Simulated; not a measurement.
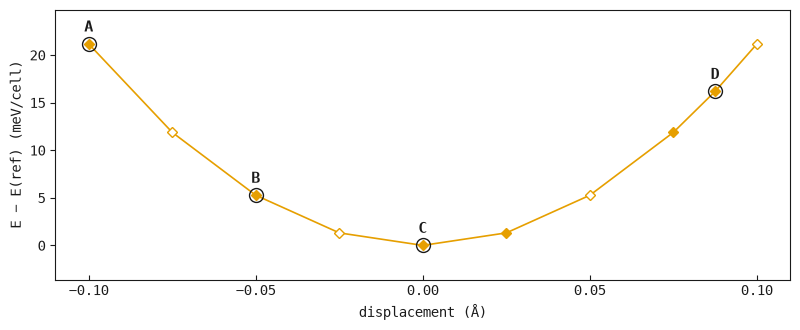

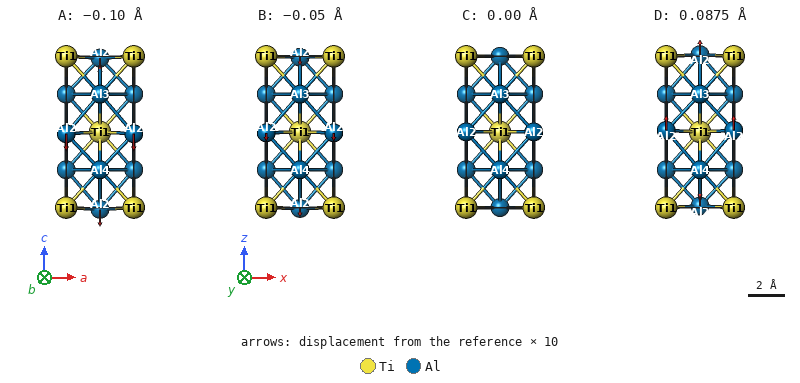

A crystal of TiAl3 (I4/mmm): Al2 (one in each cell of 4 atoms) is moved along Cartesian [0 0 1], all else fixed. The lettered frames are marked on the plot. Hollow markers are points alike by symmetry, not computed again. Style: ball-and-stick. Shown: the conventional cell (2 times the calculation's cell), along the b axis. Red arrows: displacements from the reference. Lengths and directions refer to the drawn axes.

All numbers below come from an electronic-structure code, DFT r2SCAN, scalar-relativistic, plane waves, PAW. Settings: plane-wave cutoff 500 eV; k-point mesh 18 × 18 × 18; occupations gaussian; smearing width 0.15 eV; no spin polarisation. Energies (free energies at the smearing named) are counted from the relaxed crystal.

### Read off the main features of the energy profile.

The lowest computed point lies at the displacement 0.00 Å (0.0 meV/cell). At the ends of the scan the energy is 21.2 meV/cell (−0.10 Å) and 21.2 meV/cell (0.10 Å). A fit over the points gives a curvature at zero of about 4.2 eV/Å². The well is symmetric. The distortion takes the space group from I4/mmm to I4mm.

The computed points:

```tsv
displacement (Å)	E − E(ref) (meV/cell)
−0.1000	21.2
−0.0750	11.9
−0.0500	5.3
−0.0250	1.3
0.0000	0.0
0.0250	1.3
0.0500	5.3
0.0750	11.9
0.0875	16.2
0.1000	21.2
```

Points that are alike by symmetry were computed once.

Timing: 6 of the runs behind this (r2SCAN single point; inputs of 4 atoms) took 54 s to 1.9 min of wall time each (median 94 s), on one thread of Intel Xeon at 2.7 GHz. Launch command: `dft run input.yaml --threads 1 --pin off --max-ram 2560MiB --backend cpu --events-out ev --progress --plain --runs-dir out`. The hosts were shared, so the times are rough. The program was a development build.
